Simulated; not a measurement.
MoWSe4 (space group P-6m2, No. 187): the end point of a relaxation with the program, DFT PBE+D3(BJ), scalar-relativistic, plane waves, PAW.

```cif
data_structure
_symmetry_space_group_name_H-M 'P-6m2'
_symmetry_Int_Tables_number 187
_cell_length_a 3.2778
_cell_length_b 3.2778
_cell_length_c 12.7646
_cell_angle_alpha 90.000
_cell_angle_beta 90.000
_cell_angle_gamma 120.000
_cell_volume 118.77
loop_
_atom_site_label
_atom_site_type_symbol
_atom_site_symmetry_multiplicity
_atom_site_Wyckoff_symbol
_atom_site_fract_x
_atom_site_fract_y
_atom_site_fract_z
_atom_site_occupancy
Mo1 Mo 1 b 0.00000 0.00000 0.50000 1
W1 W 1 c 0.33333 0.66667 0.00000 1
Se1 Se 2 g 0.00000 0.00000 0.13203 1
Se2 Se 2 h 0.33333 0.66667 0.36888 1
```

Bonds are taken as Mo–Se below 2.8 Å and Se–W below 2.9 Å; no other contact counts. Atoms with one bond or none are removed and atoms with two bonds are replaced by edges, until no such atom is left.

Derive the underlying net.

The result is a binodal (3,6)-connected, two-periodic (layers) net: Se is a 3-connected node; Mo and W are 6-connected nodes, in the ratio 2:1. It is the net of the trigonal-prismatic layers of 2H-MoS2. The layers lie parallel to (001).

```csv
node,links,point symbol,coordination sequence
Se,3,4³,3 13 9 24 15 36 21 48
Mo and W,6,4³·6¹²,6 6 18 12 30 18 42 24
```

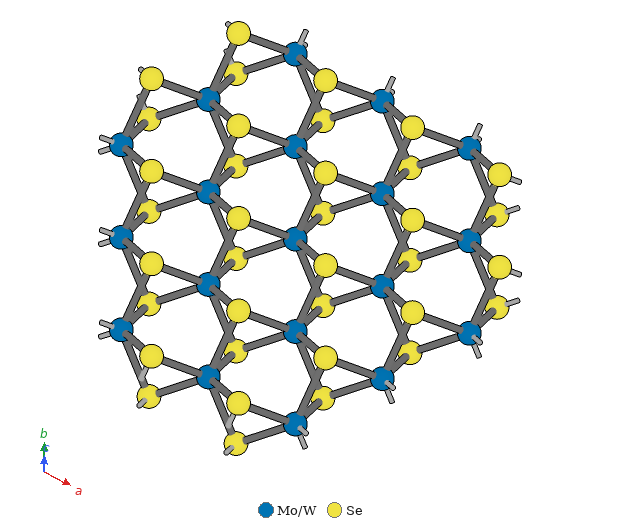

Nodes are coloured by topological kind. One layer is drawn. Edges to nodes outside the piece are drawn as stubs.

Run time: the PBE+D3(BJ) cell relaxation behind this (6 atoms in its input) took 4.3 min on one thread (processor not recorded). The program was a development build.
